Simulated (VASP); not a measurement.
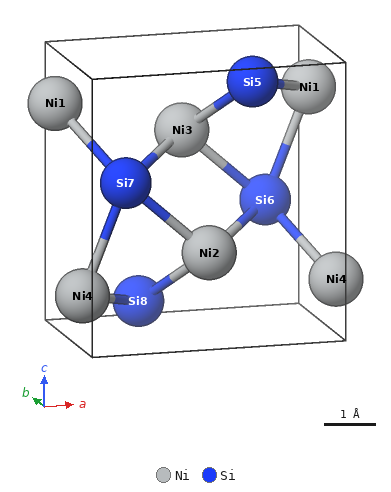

Figure 1. The structure as given in the input (ball-and-stick view of the cell of the calculation, seen slightly off an axis; atoms are numbered from 1 in the order of the input). Near neighbours in the crystal (not all of them lie inside the picture): Ni has 6 Si at 2.28 to 2.40 Å; Si has 6 Ni at 2.28 to 2.40 Å.

## NiSi: optical-spectrum calculation (part 1 of 4)

The run: optical-spectrum calculation of NiSi (Pnma, 8 atoms in the cell). Method and program: Kohn-Sham DFT of a periodic cell, PBE, VASP PAW PBE potentials, recommended, spin-polarised (VASP 6.6.1).

The structure derives from an entry of the Crystallography Open Database.

**INCAR**
```
SYSTEM = SiNi
PREC = Accurate
ENCUT = 520
EDIFF = 1E-6
ISMEAR = 0
SIGMA = 0.02
LREAL = .False.
LASPH = .True.
NELM = 100
ALGO = Normal
ISIF = 2
LWAVE = .False.
LCHARG = .False.
ISPIN = 2
MAGMOM = 1 1 1 1 0 0 0 0
LORBIT = 11
LMAXMIX = 4
GGA = PE
LOPTICS = .True.
NBANDS = 52
NEDOS = 2000
CSHIFT = 0.1
```

**KPOINTS**
```
Automatic mesh
0
Gamma
  4 6 4
  0 0 0
```

**POSCAR**
```
SiNi
1.0
    5.1731000000      0.0000000000      0.0000000000
    0.0000000000      3.3381000000      0.0000000000
    0.0000000000      0.0000000000      5.6049000000
Ni Si
4 4
Direct
    0.9922100000      0.7500000000      0.8124800000
    0.5077900000      0.2500000000      0.3124800000
    0.4922100000      0.7500000000      0.6875200000
    0.0077900000      0.2500000000      0.1875200000
    0.6787200000      0.2500000000      0.9175000000
    0.8212800000      0.7500000000      0.4175000000
    0.1787200000      0.2500000000      0.5825000000
    0.3212800000      0.7500000000      0.0825000000
```

Machine: 1 thread of AMD EPYC (Zen 3), 192 GiB of memory available, shared host.

Run as:
```bash
cat potpaw_PBE.64/Ni/POTCAR potpaw_PBE.64/Si/POTCAR > POTCAR
mpirun -np 1 vasp_std > vasp.out
```

**OSZICAR**
```
N       E                     dE             d eps       ncg     rms          rms(c)
DAV:   1     0.384870792906E+03    0.38487E+03   -0.22443E+04  7496   0.127E+03
DAV:   2    -0.127679264508E+02   -0.39764E+03   -0.36579E+03  7496   0.297E+02
DAV:   3    -0.529118346326E+02   -0.40144E+02   -0.37239E+02  8420   0.101E+02
DAV:   4    -0.542127242743E+02   -0.13009E+01   -0.12918E+01  8768   0.178E+01
DAV:   5    -0.542441691453E+02   -0.31445E-01   -0.31431E-01  8992   0.253E+00    0.293E+01
DAV:   6    -0.647411719674E+02   -0.10497E+02   -0.66435E+01  9060   0.125E+02    0.382E+01
DAV:   7    -0.477678424195E+02    0.16973E+02   -0.29557E+01  9168   0.781E+01    0.532E+00
DAV:   8    -0.477198122906E+02    0.48030E-01   -0.23651E+00 10832   0.130E+01    0.366E+00
DAV:   9    -0.476338992267E+02    0.85913E-01   -0.34923E-01 10344   0.577E+00    0.954E-01
DAV:  10    -0.476349561607E+02   -0.10569E-02   -0.13033E-02  9868   0.963E-01    0.548E-01
DAV:  11    -0.476341617648E+02    0.79440E-03   -0.12111E-03  9688   0.272E-01    0.332E-01
DAV:  12    -0.476338428947E+02    0.31887E-03   -0.55319E-04 10240   0.256E-01    0.151E-01
DAV:  13    -0.476338522427E+02   -0.93480E-05   -0.17557E-04  9660   0.139E-01    0.509E-02
DAV:  14    -0.476338452116E+02    0.70311E-05   -0.15809E-05 10544   0.369E-02    0.247E-02
DAV:  15    -0.476338428616E+02    0.23499E-05   -0.31980E-06  6808   0.102E-02    0.112E-02
DAV:  16    -0.476338413890E+02    0.14726E-05   -0.68171E-07  4392   0.533E-03    0.300E-03
DAV:  17    -0.476338412161E+02    0.17291E-06   -0.39135E-07  4216   0.328E-03
   1 F= -.47633841E+02 E0= -.47633841E+02  d E =-.161409E-11  mag=    -0.0001
 imaginary and real dielectric function
```

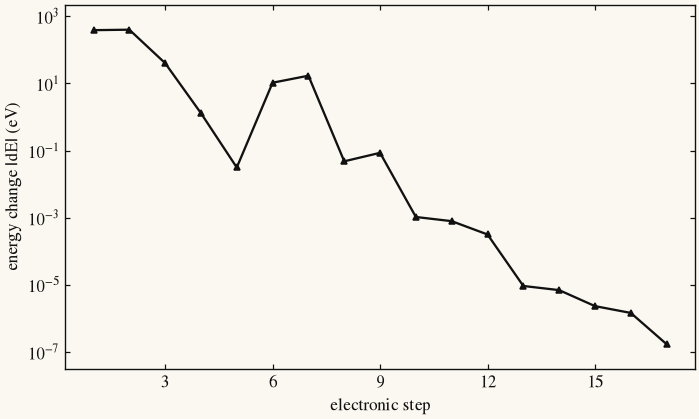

Figure 2. Convergence of the self-consistent field: energy change |dE| against the electronic step. It takes 17 electronic steps. The density is held fixed in the first few steps, and dE rises again when its update begins.

**Parts of OUTCAR**
```
SYSTEM = SiNi
   PREC = Accurate
   ENCUT = 520
   EDIFF = 1E-6
   ISMEAR = 0
   LREAL = .False.
   LASPH = .True.
   NELM = 100
   ISIF = 2
   ISPIN = 2
   LORBIT = 11
   GGA = PE

 ion  position               nearest neighbor table
   1  0.992  0.750  0.812-   8 2.28   7 2.32   7 2.32   6 2.38   5 2.40   5 2.40   3 2.68   3 2.68
                             4 2.69   4 2.69
   2  0.508  0.250  0.312-   7 2.28   8 2.32   8 2.32   5 2.38   6 2.40   6 2.40   4 2.68   4 2.68
                             3 2.69   3 2.69
   3  0.492  0.750  0.688-   6 2.28   5 2.32   5 2.32   8 2.38   7 2.40   7 2.40   1 2.68   1 2.68
                             2 2.69   2 2.69
   4  0.008  0.250  0.188-   5 2.28   6 2.32   6 2.32   7 2.38   8 2.40   8 2.40   2 2.68   2 2.68
                             1 2.69   1 2.69
   5  0.679  0.250  0.917-   4 2.28   3 2.32   3 2.32   2 2.38   1 2.40   1 2.40   8 2.66   8 2.66

   6  0.821  0.750  0.417-   3 2.28   4 2.32   4 2.32   1 2.38   2 2.40   2 2.40   7 2.66   7 2.66

   7  0.179  0.250  0.583-   2 2.28   1 2.32   1 2.32   4 2.38   3 2.40   3 2.40   6 2.66   6 2.66

   8  0.321  0.750  0.083-   1 2.28   2 2.32   2 2.32   3 2.38   4 2.40   4 2.40   5 2.66   5 2.66

  LATTYP: Found a simple orthorhombic cell.
 ALAT       =     3.3381000000
 B/A-ratio  =     1.5497139091
 C/A-ratio  =     1.6790689314

  Lattice vectors:

 A1 = (   0.0000000000,  -3.3381000000,   0.0000000000)
 A2 = (   5.1731000000,   0.0000000000,   0.0000000000)
 A3 = (   0.0000000000,   0.0000000000,   5.6049000000)

Analysis of symmetry for initial positions (statically):
=====================================================================
 Subroutine PRICEL returns:
 Original cell was already a primitive cell.

 Routine SETGRP: Setting up the symmetry group for a
 simple orthorhombic supercell.

 Subroutine GETGRP returns: Found  8 space group operations
 (whereof  2 operations were pure point group operations)
 out of a pool of  8 trial point group operations.

The static configuration has the point symmetry S_2 .
 The point group associated with its full space group is D_2h.

Analysis of symmetry for dynamics (positions and initial velocities):
=====================================================================
 Subroutine PRICEL returns:
 Original cell was already a primitive cell.

 Routine SETGRP: Setting up the symmetry group for a
 simple orthorhombic supercell.

 Subroutine GETGRP returns: Found  8 space group operations
 (whereof  2 operations were pure point group operations)
 out of a pool of  8 trial point group operations.

The dynamic configuration has the point symmetry S_2 .
 The point group associated with its full space group is D_2h.

Analysis of structural, dynamic, and magnetic symmetry:
=====================================================================
 Subroutine PRICEL returns:
 Original cell was already a primitive cell.

 Routine SETGRP: Setting up the symmetry group for a
 simple orthorhombic supercell.

 Subroutine GETGRP returns: Found  8 space group operations
 (whereof  2 operations were pure point group operations)
 out of a pool of  8 trial point group operations.

The overall configuration has the point symmetry S_2 .
 The point group associated with its full space group is D_2h.

 Subroutine INISYM returns: Found  8 space group operations
 (whereof  2 operations are pure point group operations),
 and found     1 'primitive' translations

----------------------------------------------------------------------------------------

                                     Primitive cell

  volume of cell :      96.7872

  direct lattice vectors                    reciprocal lattice vectors
     5.173100000  0.000000000  0.000000000     0.193307688  0.000000000  0.000000000
     0.000000000  3.338100000  0.000000000     0.000000000  0.299571613  0.000000000
     0.000000000  0.000000000  5.604900000     0.000000000  0.000000000  0.178415315

  length of vectors
     5.173100000  3.338100000  5.604900000     0.193307688  0.299571613  0.178415315

  position of ions in fractional coordinates (direct lattice)
     0.992210000  0.750000000  0.812480000
     0.507790000  0.250000000  0.312480000
     0.492210000  0.750000000  0.687520000
     0.007790000  0.250000000  0.187520000
     0.678720000  0.250000000  0.917500000
     0.821280000  0.750000000  0.417500000
     0.178720000  0.250000000  0.582500000
     0.321280000  0.750000000  0.082500000

  ion indices of the primitive-cell ions
   primitive index   ion index
                 1           1
                 2           2
                 3           3
                 4           4
                 5           5
                 6           6
                 7           7
                 8           8

----------------------------------------------------------------------------------------

 KPOINTS: Automatic mesh

Automatic generation of k-mesh.
 Grid dimensions read from file:
 generate k-points for:    4    6    4

 Generating k-lattice:

  Cartesian coordinates                     Fractional coordinates (reciprocal lattice)
     0.048326922  0.000000000  0.000000000     0.250000000  0.000000000  0.000000000
     0.000000000  0.049928602  0.000000000     0.000000000  0.166666667  0.000000000
     0.000000000  0.000000000  0.044603829     0.000000000  0.000000000  0.250000000

  Length of vectors
     0.048326922  0.049928602  0.044603829

  Shift w.r.t. Gamma in fractional coordinates (k-lattice)
     0.000000000  0.000000000  0.000000000

 Subroutine IBZKPT returns following result:
 ===========================================

 Found     36 irreducible k-points:

 Following reciprocal coordinates:
            Coordinates               Weight
  0.000000  0.000000  0.000000      1.000000
  0.250000  0.000000  0.000000      2.000000
  0.500000  0.000000  0.000000      1.000000
  0.000000  0.166667  0.000000      2.000000
  0.250000  0.166667  0.000000      4.000000
  0.500000  0.166667  0.000000      2.000000
  0.000000  0.333333  0.000000      2.000000
  0.250000  0.333333  0.000000      4.000000
  0.500000  0.333333  0.000000      2.000000
  0.000000  0.500000  0.000000      1.000000
  0.250000  0.500000  0.000000      2.000000
  0.500000  0.500000  0.000000      1.000000
  0.000000  0.000000  0.250000      2.000000
  0.250000  0.000000  0.250000      4.000000
  0.500000  0.000000  0.250000      2.000000
  0.000000  0.166667  0.250000      4.000000
  0.250000  0.166667  0.250000      8.000000
  0.500000  0.166667  0.250000      4.000000
  0.000000  0.333333  0.250000      4.000000
  0.250000  0.333333  0.250000      8.000000
  0.500000  0.333333  0.250000      4.000000
  0.000000  0.500000  0.250000      2.000000
  0.250000  0.500000  0.250000      4.000000
  0.500000  0.500000  0.250000      2.000000
 [... further k-points ...]
   k-points           NKPTS =     36   k-points in BZ     NKDIM =     36   number of bands    NBANDS=     52
   number of dos      NEDOS =   2000   number of ions     NIONS =      8
   total plane-waves  NPLWV =  47040
   dimension x,y,z NGX =    40 NGY =   28 NGZ =   42
   dimension x,y,z NGXF=    80 NGYF=   56 NGZF=   84
   ions per type =               4   4
   NGX,Y,Z   is equivalent  to a cutoff of  12.85, 13.94, 12.46 a.u.
   NGXF,Y,Z  is equivalent  to a cutoff of  25.71, 27.89, 24.92 a.u.
 SYSTEM =  SiNi
   PREC   = accura    normal or accurate (medium, high low for compatibility)
   ISTART =      0    job   : 0-new  1-cont  2-samecut
   ICHARG =      2    charge: 1-file 2-atom 10-const
   ISPIN  =      2    spin polarized calculation?
   LNONCOLLINEAR =      F non collinear calculations
   LSORBIT =      F    spin-orbit coupling
   LASPH  =      T    aspherical Exc in radial PAW
   ENCUT  =  520.0 eV  38.22 Ry    6.18 a.u.   9.62  6.21 10.42*2*pi/ulx,y,z
   NELM   =    100;   NELMIN=  2; NELMDL= -5     # of ELM steps
   EDIFF  = 0.1E-05   stopping-criterion for ELM
   LREAL  =      F    real-space projection
   EDIFFG = 0.1E-04   stopping-criterion for IOM
   NSW    =      0    number of steps for IOM
   IBRION =     -1    ionic relax: 0-MD 1-quasi-New 2-CG
   NFREE  =      0    steps in history (QN), initial steepest desc. (CG)
   ISIF   =      2    stress and relaxation
   ISYM   =      2    0-nonsym 1-usesym 2-fastsym
   POTIM  = 0.5000    time-step for ionic-motion
   TEBEG  =    0.0;   TEEND  =   0.0 temperature during run
   PSTRESS=    0.0 pullay stress
   NELECT =      56.0000    total number of electrons
   NUPDOWN=      -1.0000    fix difference up-down
   EMIN   =  10.00;   EMAX   =-10.00  energy-range for DOS
   EFERMI =   0.00;   METHOD = LEGACY
   ISMEAR =     0;   SIGMA  =   0.02  broadening in eV -4-tet -1-fermi 0-gaus
   EFERMI_NEDOS =   21; number of points for ismear=-14 and -15
   IALGO  =     38    algorithm
   IMIX   =      4    mixing-type and parameters
     AMIX     =   0.40;   BMIX     =  1.00
     AMIX_MAG =   1.60;   BMIX_MAG =  1.00
  volume/ion in A,a.u.               =      12.10        81.64
  Fermi-wavevector in a.u.,A,eV,Ry     =   1.364158  2.577886 25.319466  1.860928
  Thomas-Fermi vector in A             =   2.490499
   LORBIT       =     11    0 simple, 1 ext, 2 COOP (PROOUT), +10 PAW based schemes
   GGA     = PE    functional components
   LHFCALC =     F    Hartree Fock is set to
   AEXX    =    0.0000 exact exchange contribution
   IVDW    =     0    specifies the selected vdW correction
   LEPSILON=     F    determine dielectric tensor
   LRPA    =     F    only Hartree local field effects (RPA)
 spin polarized calculation
 Gauss-broadening in eV      SIGMA  =   0.02
  energy-cutoff  :      520.00
  volume of cell :       96.79
 maximum number of plane-waves:      2624
 NGX is ok and might be reduce to    40
   NGX = 19   NGY = 13   NGZ = 21

 number of electron      55.9999991 magnetization       0.0008061

 number of electron      55.9999991 magnetization      -0.0001887

 Free energy of the ion-electron system (eV)
  ---------------------------------------------------
  ext. energy  EPLUGINS =         0.00000000
  ---------------------------------------------------
  free energy    TOTEN  =       -47.63384122 eV

  energy without entropy =      -47.63384122  energy(sigma->0) =      -47.63384122

 E-fermi :  10.3632     XC(G=0): -12.2173     alpha+bet :-17.3146

 val. band max:       10.2748528708   @ k =   0.2500   0.0000   0.5000
 cond. band min:      10.4567090124   @ k =   0.0000   0.3333   0.0000
 fundamental gap:      0.1818561416
 Fermi energy:        10.3632274793

 spin component 1

 k-point     1 :       0.0000    0.0000    0.0000
  band No.  band energies     occupation
      1      -2.5625      1.00000
      2       0.7429      1.00000
      3       2.1004      1.00000
      4       2.5973      1.00000
      5       3.9255      1.00000
      6       4.4000      1.00000
      7       6.0659      1.00000
      8       6.4648      1.00000
      9       6.5463      1.00000
     10       6.5680      1.00000
     11       6.5885      1.00000
     12       6.6098      1.00000
     13       6.8421      1.00000
     14       7.1175      1.00000
     15       7.3659      1.00000
     16       7.4841      1.00000
     17       7.6145      1.00000
     18       7.7763      1.00000
     19       8.0348      1.00000
     20       8.1055      1.00000
     21       8.2146      1.00000
     22       8.2960      1.00000
     23       8.3498      1.00000
     24       8.4913      1.00000
     25       8.5800      1.00000
     26       9.2767      1.00000
     27       9.4616      1.00000
     28       9.4674      1.00000
     29      11.0006      0.00000
     30      11.6595      0.00000
     31      13.8170      0.00000
     32      14.4914      0.00000
     33      14.6214      0.00000
     34      15.1600      0.00000
     35      15.3258      0.00000
     36      16.5420      0.00000
     37      16.8625      0.00000
     38      17.1793      0.00000
     39      17.2984      0.00000
     40      17.4193      0.00000

 k-point     2 :       0.2500    0.0000    0.0000
  band No.  band energies     occupation
      1      -2.2314      1.00000
      2       0.0602      1.00000
      3       2.1128      1.00000
      4       2.2994      1.00000
      5       3.9985      1.00000
      6       5.0171      1.00000
      7       5.4787      1.00000
      8       6.4314      1.00000
      9       6.4347      1.00000
     10       6.8012      1.00000
     11       6.8173      1.00000
     12       6.8278      1.00000
     13       6.9378      1.00000
     14       7.1315      1.00000
     15       7.4510      1.00000
     16       7.5764      1.00000
     17       7.6065      1.00000
     18       7.7078      1.00000
     19       7.7186      1.00000
     20       8.0668      1.00000
     21       8.1101      1.00000
     22       8.1802      1.00000
     23       8.3792      1.00000
     24       8.4934      1.00000
     25       8.5069      1.00000
     26       8.9329      1.00000
     27       9.7819      1.00000
     28      10.1981      1.00000
     29      12.2820      0.00000
     30      12.5024      0.00000
     31      13.1625      0.00000
     32      14.4008      0.00000
     33      14.8044      0.00000
     34      14.8306      0.00000
     35      15.4065      0.00000
     36      15.4796      0.00000
     37      15.7374      0.00000
     38      16.8581      0.00000
     39      17.4300      0.00000
     40      18.0598      0.00000
```

The VASP run behind this (8 atoms in its input) took 8.6 min of wall time on one MPI rank of AMD EPYC 7R43 (Zen 3). The machine was shared with other jobs.
